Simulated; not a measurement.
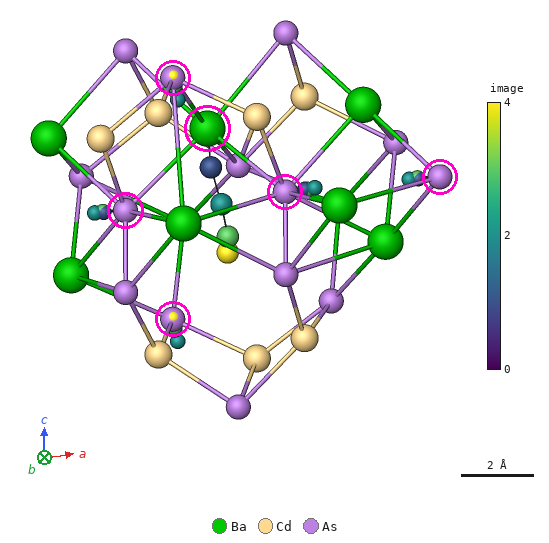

A search for the minimum-energy path of a defect cell of composition Ba₅Cd₄As₈ with a Ba vacancy (17 atoms in the cell) by the nudged elastic band. Images are numbered from 0 (start) to 4 (end). The start is drawn whole; smaller spheres mark the moving atoms (As, Ba) in the later images, joined by lines and coloured by the number of the image. A ball-and-stick model of the atoms within 6.0 Å of the middle of the path, seen along the b axis. The atoms that move most are ringed. Bonds to atoms that aren't drawn are left out.

All numbers below come from DFT, PAW plane waves, PBE.

The input:
```yaml
crystal:
  lattice:
    - [-2.7e-07, 9.123318, -1.1e-07]
    - [8.45930507, -2.28082925, 3.0e-08]
    - [2.745282, 0.0, -6.689687]
  atoms:
    - { symbol: Ba, position: [0.06767727, 0.28430994, 0.42021478] }
    - { symbol: Ba, position: [0.4297401, 0.71834841, 0.57375691] }
    - { symbol: Ba, position: [-0.00075085, 0.00081523, -0.00214597] }
    - { symbol: Cd, position: [0.16612204, 0.66327482, 0.97210971] }
    - { symbol: Cd, position: [0.33578337, 0.3394673, 0.02646963] }
    - { symbol: As, position: [0.10179163, 0.41608235, 0.80755802] }
    - { symbol: As, position: [0.39708727, 0.58986125, 0.19028316] }
    - { symbol: As, position: [0.25311842, 0.98633085, 0.67804356] }
    - { symbol: As, position: [0.25432127, 0.01227247, 0.3323047] }
    - { symbol: Ba, position: [0.92850876, 0.71053642, 0.57556809] }
    - { symbol: Ba, position: [0.50264805, 0.00801436, -0.00371883] }
    - { symbol: Cd, position: [0.66622178, 0.65942586, 0.9709052] }
    - { symbol: Cd, position: [0.83587369, 0.34091717, 0.02866372] }
    - { symbol: As, position: [0.60376885, 0.41684582, 0.80839217] }
    - { symbol: As, position: [0.89628469, 0.58230695, 0.19270622] }
    - { symbol: As, position: [0.75050478, 0.99020473, 0.67491943] }
    - { symbol: As, position: [0.75696201, 0.01042259, 0.32688922] }
kpoints:
  mp_grid: { grid: [2, 2, 2] }
magnetization:
  spin_polarized: false
scf:
  occupations: { method: fermi_dirac, width: 0.05 }
hamiltonian:
  pseudopotentials: { kind: paw }
  xc: pbe
basis:
  ecutwfc: 420
neb:
  images: 3
  relax_end_points: true
  climbing: true
  f_tol: 0.1
  max_iterations: 40
  order_check: false
  final_atoms:
    - { symbol: Ba, position: [0.06767727, 0.28430994, 0.42021478] }
    - { symbol: Ba, position: [0.4297401, 0.71834841, 0.57375691] }
    - { symbol: Ba, position: [-0.00075085, 0.00081523, -0.00214597] }
    - { symbol: Cd, position: [0.16612204, 0.66327482, 0.97210971] }
    - { symbol: Cd, position: [0.33578337, 0.3394673, 0.02646963] }
    - { symbol: As, position: [0.10179163, 0.41608235, 0.80755802] }
    - { symbol: As, position: [0.39708727, 0.58986125, 0.19028316] }
    - { symbol: As, position: [0.25311842, 0.98633085, 0.67804356] }
    - { symbol: As, position: [0.25432127, 0.01227247, 0.3323047] }
    - { symbol: Ba, position: [0.92850876, 0.71053642, 0.57556809] }
    - { symbol: Ba, position: [0.56867316, 0.28340474, -0.57803532] }
    - { symbol: Cd, position: [0.66622178, 0.65942586, 0.9709052] }
    - { symbol: Cd, position: [0.83587369, 0.34091717, 0.02866372] }
    - { symbol: As, position: [0.60376885, 0.41684582, 0.80839217] }
    - { symbol: As, position: [0.89628469, 0.58230695, 0.19270622] }
    - { symbol: As, position: [0.75050478, 0.99020473, 0.67491943] }
    - { symbol: As, position: [0.75696201, 0.01042259, 0.32688922] }
```

Command:
```bash
dft run input.yaml --threads 4 --pin off --max-ram 8192MiB --backend cpu --events-out ev --progress --plain --runs-dir out
```

**What moves, how far, and at what cost in energy?**

A Ba atom travels furthest, 3.58 Å from end to end, roughly along [0 1 −2], on a path that bends up to 0.47 Å away from the straight line. At the highest image its nearest neighbour (As) is 3.06 Å away, against 3.16 Å at the start, and the surrounding atoms stand up to 0.62 Å off the mean of their end positions. Forward barrier 0.37 eV, backward barrier 0.91 eV, with image 1 at the top; the reaction energy is −0.54 eV. The band converged in 11 iterations. The largest component of the band force went from 2.8 to 0.094 eV/Å. The climbing image converged on the top of the path. Its curvatures weren't checked. The force threshold of 0.1 eV/Å is loose, so the barrier is approximate.

Limits of the set-up: the periodic images lie only 7.2 Å apart, so the values are limited by the cell's size.

The run took 8.1 min on 4 threads of Arm Neoverse V2 (shared host), peak memory 3.1 GiB.
